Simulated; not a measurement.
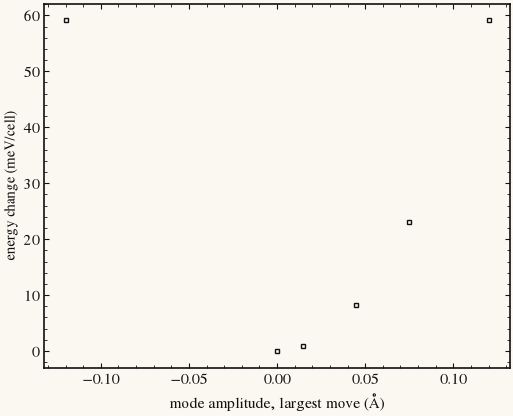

The figure shows the energy change against mode amplitude for ScAl₂, space group Fd-3m (No. 227).

The given structure:
```yaml
crystal:
  lattice:
    - [0.00000, 3.77765, 3.77765]
    - [3.77765, 0.00000, 3.77765]
    - [3.77765, 3.77765, 0.00000]
  atoms:
    - { symbol: Sc, position: [0.50000, 0.50000, 0.50000] }
    - { symbol: Sc, position: [0.75000, 0.75000, 0.75000] }
    - { symbol: Al, position: [0.12500, 0.12500, 0.12500] }
    - { symbol: Al, position: [0.62500, 0.12500, 0.12500] }
    - { symbol: Al, position: [0.12500, 0.62500, 0.12500] }
    - { symbol: Al, position: [0.12500, 0.12500, 0.62500] }
```

Displacement pattern for amplitude 1 (x, y, z for each atom, in the order of the cell):
```
atom      x      y      z
 Sc1   0.00   0.00   0.00
 Sc2   0.00   0.00   0.00
 Al3   0.41   0.41  -0.82
 Al4  -0.41  -0.41   0.00
 Al5  -0.41  -0.41   0.00
 Al6   0.41   0.41   0.82
```

Computed with an electronic-structure code: a normal mode of the cell frozen into a crystal at growing amplitude, by plane-wave density functional theory with PAW datasets, free energies less that of the undisturbed cell; scalar-relativistic. Level: r2SCAN, no spin polarisation.

wave cutoff 500 eV; k mesh 12×12×12; occupations Gaussian; smearing width 0.15 eV; k shift (0, 0, 0) (mesh steps); start relaxed.

The points at mode amplitude −0.09, −0.03, 0.06 and 0.12 follow from computed ones by symmetry.

The points at mode amplitude −0.090 Å, −0.060 Å, −0.030 Å, 0.030 Å, 0.060 Å, 0.090 Å and 0.105 Å are left out of the plot. What values does the calculation give there?

```csv
"mode amplitude, largest move (Å)",energy change (meV/cell)
-0.090,33.1
-0.060,14.7
-0.030,3.7
0.030,3.7
0.060,14.7
0.090,33.1
0.105,45.2
```

Time and hardware: 9 of the runs behind this (r2SCAN single point; inputs of 6 atoms) took 12 to 54 s of wall time each (median 53 s), on 2 threads of Arm Neoverse V2. Launch command: `dft run input.yaml --threads 2 --pin off --max-ram 5120MiB --backend cpu --events-out ev --progress --plain --runs-dir out`. The hosts were shared with other jobs. The program was a development build.
